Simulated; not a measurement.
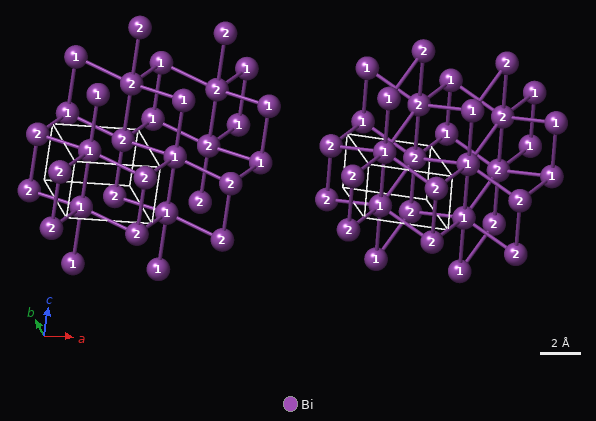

Two geometries of crystalline Bi (set up in C2/m), drawn at one scale. One is the start of a relaxation, the other its converged end. The picture is a ball-and-stick view of the cell of the calculation, repeated 2 × 1 × 2 with one cell outlined, seen slightly off an axis.

Method: DFT r2SCAN, scalar-relativistic, plane waves, PAW. Settings: plane-wave cutoff 500 eV; k-point mesh 10 × 10 × 14; occupations gaussian; smearing width 0.1 eV; no spin polarisation; cell and atoms relaxed; force threshold 0.005 eV/Å; at most 80 steps.

Q: Which of the two is the end point?

A: The left one is the relaxed one. The largest moves relative to the cell, 0.29 Å, are those of Bi1 and Bi2. Bi1 goes roughly along [−1 −1 −3]. Cell: a = b 4.689 → 4.642 Å (−1.0 %), c 3.359 → 3.316 Å (−1.3 %), α 106.2° → 95.8°, β 106.2° → 95.8°, γ 83.8° → 87.3°. Volume +3.9 %. Some distances before and after: Bi1–Bi2 3.446 → 4.354 Å, Bi1–Bi2 (another image) 3.212 → 3.035 Å, Bi1–Bi1 3.359 → 3.316 Å, Bi1–Bi2 (another image) 3.281 → 3.244 Å. Among the angles between lasting bonds that change: Bi2–Bi1–Bi2 145.4° → 161.7°, Bi1–Bi1–Bi2 72.7° → 82.5°, Bi1–Bi1–Bi2 107.3° → 97.5°. The space group stays C2/m (No. 12). After 12 accepted moves (14 points after the start) the energy has fallen by 12.6 meV per atom. Largest force component: 0.11 eV/Å at the start, 0.00092 eV/Å at the end. Pressure: −0.85 GPa at the start and 0.00 GPa at the end. The line search rejected the trial step at point 8 of the run, counted from 0. The SCF was repeated once at an unchanged geometry on a basis and grid sized afresh for the cell, which shifted the energy by 0.9 meV per atom at most. The run took roughly 40 core-minutes on a shared host.
